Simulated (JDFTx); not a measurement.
# HfS: single-point calculation at one volume of an equation of state

System: HfS (2 atoms in the cell).
Method: Kohn-Sham DFT of a periodic cell, PBE, PseudoDojo-SR-PBE-0.5-standard, no spin polarisation (JDFTx 1.7.0 (patched build)).

The structure derives from a Materials Project entry. It belongs to a series of runs on one base structure; here: volume scaled by 0.96.

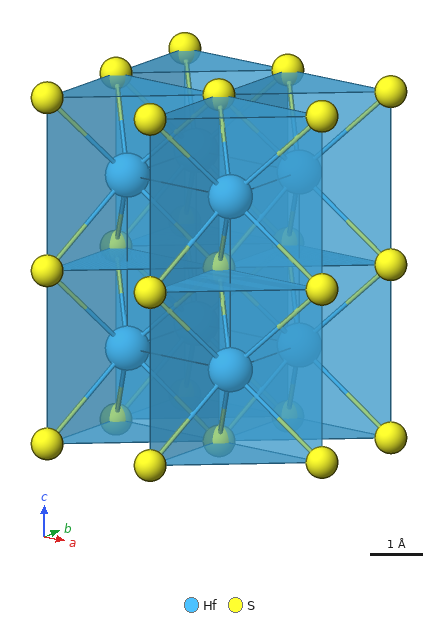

*The input geometry (polyhedral view of the cell of the calculation, seen slightly off an axis; polyhedra are completed across the faces of the cell).*

Summary:

```tsv
quantity	value
outcome	converged
space group (tolerance 0.01 Å)	P-6m2 (187)
electrons treated	18
free energy	−1644.9817 eV
Fermi energy	15.879 eV
gap on the k-point mesh	none (metallic)
pressure	9.51 GPa
largest force (length of the vector)	under 0.001 eV/Å
hardware	1 thread of Arm Neoverse V2, 24 GiB of memory available, shared host
wall time	50 s
peak memory	0.13 GiB
```

Spin–orbit coupling is left out, which matters for Hf. The cell is under a pressure of 9.5 GPa at this level, so it is not at its equilibrium volume.

Input:
```
lattice \
    6.3106355064    -3.1553177533     0.0000000000 \
    0.0000000000     5.4651706625     0.0000000000 \
    0.0000000000     0.0000000000     6.3927341964
coords-type Lattice
ion Hf     0.0000000000     0.0000000000     0.0000000000 1
ion S      0.6666666667     0.3333333333     0.5000000000 1

ion-species pseudo/Hf.upf
ion-species pseudo/S.upf
elec-cutoff 29 232
elec-ex-corr gga-PBE
kpoint-folding 9 9 8
elec-smearing Fermi 0.0018374661
elec-n-bands 15
electronic-SCF nIterations 100 energyDiffThreshold 1e-09
electronic-minimize nIterations 30 energyDiffThreshold 1e-7
forces-output-coords Cartesian

dump-name run.$VAR
dump End Ecomponents EigStats BandEigs Kpoints Forces Stress
```

Launch command:
```bash
jdftx -c 1 -i HfS.in -o HfS.out
```

The program's output:
```
*************** JDFTx 1.7.0 (patched build) ***************

Input parsed successfully to the following command list (including defaults):
[... the input with its defaults ...]

---------- Setting up symmetries ----------

Found 24 point-group symmetries of the bravais lattice
Found 12 space-group symmetries with basis
Applied RMS atom displacement 1.82172e-10 bohrs to make symmetries exact.

---------- Initializing the Grid ----------
R =
[      6.31064     -3.15532            0  ]
[            0      5.46517            0  ]
[            0            0      6.39273  ]
unit cell volume = 220.477
G =
[    0.99565   0.574839         -0  ]
[          0    1.14968          0  ]
[          0         -0   0.982864  ]
Minimum fftbox size, Smin = [  44  44  44  ]
Chosen fftbox size, S = [  48  48  48  ]

---------- Initializing tighter grid for wavefunction operations ----------
R =
[      6.31064     -3.15532            0  ]
[            0      5.46517            0  ]
[            0            0      6.39273  ]
unit cell volume = 220.477
G =
[    0.99565   0.574839         -0  ]
[          0    1.14968          0  ]
[          0         -0   0.982864  ]
Minimum fftbox size, Smin = [  32  32  32  ]
Chosen fftbox size, S = [  32  32  32  ]

---------- Exchange Correlation functional ----------
Initalized PBE GGA exchange.
Initalized PBE GGA correlation.

---------- Setting up pseudopotentials ----------
Width of ionic core gaussian charges (only for fluid interactions / plotting) set to 0

Reading pseudopotential file 'pseudo/Hf.upf':
  'Hf' pseudopotential, 'PBE' functional
  Generated using ONCVPSP code by D. R. Hamann
  12 valence electrons, 4 orbitals, 8 projectors, 1001 radial grid points, with lMax = 3
    5S    l: 0   occupation:  2.0   eigenvalue: -2.462799
    5P    l: 1   occupation:  6.0   eigenvalue: -1.307320
    5D    l: 2   occupation:  2.0   eigenvalue: -0.098817
    6S    l: 0   occupation:  2.0   eigenvalue: -0.187732
  Core radius for overlap checks: 2.38 bohrs.

Reading pseudopotential file 'pseudo/S.upf':
  'S' pseudopotential, 'PBE' functional
  Generated using ONCVPSP code by D. R. Hamann
  6 valence electrons, 2 orbitals, 6 projectors, 1001 radial grid points, with lMax = 2
    3S    l: 0   occupation:  2.0   eigenvalue: -0.634163
    3P    l: 1   occupation:  4.0   eigenvalue: -0.257567
  Core radius for overlap checks: 1.43 bohrs.

Initialized 2 species with 2 total atoms.

Folded 1 k-points by 9x9x8 to 648 k-points.

---------- Setting up k-points, bands, fillings ----------
Adding inversion symmetry to k-mesh for non-inversion-symmetric unit cell.
Reduced to 60 k-points under symmetry.
Computing the number of bands and number of electrons
Calculating initial fillings.
nElectrons:  18.000000   nBands: 15   nStates: 60

----- Setting up reduced wavefunction bases (one per k-point) -----
average nbasis = 1644.625 , ideal nbasis = 1644.578

---------- Setting up ewald sum ----------
Optimum gaussian width for ewald sums = 2.147136 bohr.
Real space sum over 1331 unit cells with max indices [  5  5  5  ]
Reciprocal space sum over 2197 terms with max indices [  6  6  6  ]

---------- Allocating electronic variables ----------
Initializing wave functions:  linear combination of atomic orbitals
Note: number of bands (15) exceeds available atomic orbitals (14)
Hf pseudo-atom occupations:   s ( 2 2 )  p ( 6 )  d ( 2 )
S pseudo-atom occupations:   s ( 2 )  p ( 4 )
	FillingsUpdate:  mu: +0.615929809  nElectrons: 18.000000
LCAOMinimize: Iter:   0  F: -60.3681446105056096  |grad|_K:  7.579e-04  alpha:  1.000e+00
	FillingsUpdate:  mu: +0.622609999  nElectrons: 18.000000
LCAOMinimize: Iter:   1  F: -60.3700533446420664  |grad|_K:  1.103e-04  alpha:  4.748e-01  linmin: -5.643e-02  cgtest:  1.697e-01
LCAOMinimize: Encountered beta<0, resetting CG.
[... 5 lines of inner loops ...]
LCAOMinimize: Iter:   4  F: -60.3701203745885451  |grad|_K:  1.693e-07  alpha:  8.103e-01  linmin: -2.976e-03  cgtest:  4.507e-03
	FillingsUpdate:  mu: +0.621837626  nElectrons: 18.000000
LCAOMinimize: Iter:   5  F: -60.3701203747741246  |grad|_K:  6.046e-09  alpha:  9.579e-01  linmin:  7.359e-03  cgtest: -4.152e-02
LCAOMinimize: Converged (|Delta F|<1.000000e-06 for 2 iters).

-------- Electronic minimization -----------
Will mix electronic density at each iteration.
	FillingsUpdate:  mu: +0.621837626  nElectrons: 18.000000
	FillingsUpdate:  mu: +0.595309130  nElectrons: 18.000000
SCF: Cycle:  0   F: -60.448118708982520   dF: -7.800e-02   |Residual|: 6.681e-02   |deigs|: 8.852e-02
	FillingsUpdate:  mu: +0.588578308  nElectrons: 18.000000
SCF: Cycle:  1   F: -60.451347408802881   dF: -3.229e-03   |Residual|: 3.455e-02   |deigs|: 1.035e-02
	FillingsUpdate:  mu: +0.583227298  nElectrons: 18.000000
SCF: Cycle:  2   F: -60.451933269022774   dF: -5.859e-04   |Residual|: 5.671e-03   |deigs|: 8.220e-03
	FillingsUpdate:  mu: +0.583644907  nElectrons: 18.000000
SCF: Cycle:  3   F: -60.451956923519440   dF: -2.365e-05   |Residual|: 1.677e-03   |deigs|: 9.464e-04
	FillingsUpdate:  mu: +0.583630285  nElectrons: 18.000000
SCF: Cycle:  4   F: -60.451959859769730   dF: -2.936e-06   |Residual|: 4.779e-04   |deigs|: 1.148e-04
	FillingsUpdate:  mu: +0.583556425  nElectrons: 18.000000
SCF: Cycle:  5   F: -60.451960809254835   dF: -9.495e-07   |Residual|: 1.651e-04   |deigs|: 1.457e-04
	FillingsUpdate:  mu: +0.583561466  nElectrons: 18.000000
SCF: Cycle:  6   F: -60.451961040323944   dF: -2.311e-07   |Residual|: 3.363e-05   |deigs|: 3.808e-05
	FillingsUpdate:  mu: +0.583560637  nElectrons: 18.000000
SCF: Cycle:  7   F: -60.451961126091788   dF: -8.577e-08   |Residual|: 1.699e-05   |deigs|: 6.215e-05
	FillingsUpdate:  mu: +0.583558595  nElectrons: 18.000000
SCF: Cycle:  8   F: -60.451961144064818   dF: -1.797e-08   |Residual|: 6.247e-06   |deigs|: 4.930e-05
	FillingsUpdate:  mu: +0.583557907  nElectrons: 18.000000
SCF: Cycle:  9   F: -60.451961153054128   dF: -8.989e-09   |Residual|: 2.594e-06   |deigs|: 1.601e-04
	FillingsUpdate:  mu: +0.583557512  nElectrons: 18.000000
SCF: Cycle: 10   F: -60.451961154529769   dF: -1.476e-09   |Residual|: 1.382e-06   |deigs|: 1.451e-04
	FillingsUpdate:  mu: +0.583557227  nElectrons: 18.000000
SCF: Cycle: 11   F: -60.451961155463962   dF: -9.342e-10   |Residual|: 6.503e-07   |deigs|: 9.334e-05
	FillingsUpdate:  mu: +0.583557089  nElectrons: 18.000000
SCF: Cycle: 12   F: -60.451961155626535   dF: -1.626e-10   |Residual|: 1.846e-07   |deigs|: 3.479e-05
SCF: Converged (|Delta E|<1.000000e-09 for 2 iters).

Setting wave functions to eigenvectors of Hamiltonian

# Stress tensor in Cartesian coordinates [Eh/a0^3]:
[ -0.000302374            0            0  ]
[            0 -0.000302374            0  ]
[            0            0 -0.000365059  ]

# Ionic positions in lattice coordinates:
ion Hf   0.000000000016667  -0.000000000016667   0.000000000000000 1
ion S   0.666666666683333   0.333333333316667   0.500000000000000 1

# Forces in Cartesian coordinates:
force Hf   0.000000000000000  -0.000000000000000   0.000000000000000 1
force S   0.000000000000000  -0.000000000000000   0.000000000000000 1

# Energy components:
   Eewald =      -51.1232618616881282
       EH =        7.7527176717151205
     Eloc =      -29.4609354066586668
      Enl =        4.2066906611289250
      Exc =      -17.5490928556650125
 Exc_core =        7.0732714028998922
       KE =       18.6486856773232823
-------------------------------------
     Etot =      -60.4519247109445814
       TS =        0.0000364446819566
-------------------------------------
        F =      -60.4519611556265346

IonicMinimize: Iter:   0  F: -60.451961155626535  |grad|_K:  8.306e-36
IonicMinimize: Converged (|grad|_K<1.000000e-04).

#--- Lowdin population analysis ---
# oxidation-state Hf +0.133
# oxidation-state S +0.017

Dumping 'run.eigStats' ...
	eMin: -1.712159 at state 0 ( [ +0.000000 +0.000000 +0.000000 ] spin 0 )
	HOMO: +0.582882 at state 3 ( [ +0.000000 +0.000000 +0.375000 ] spin 0 )
	mu  : +0.583557
	LUMO: +0.592260 at state 8 ( [ +0.000000 +0.111111 +0.375000 ] spin 0 )
	eMax: +0.953636 at state 56 ( [ +0.333333 +0.333333 +0.125000 ] spin 0 )
	HOMO-LUMO gap: +0.009378
	Optical gap  : +0.021707 at state 55 ( [ +0.333333 +0.333333 +0.000000 ] spin 0 )
Done!
```
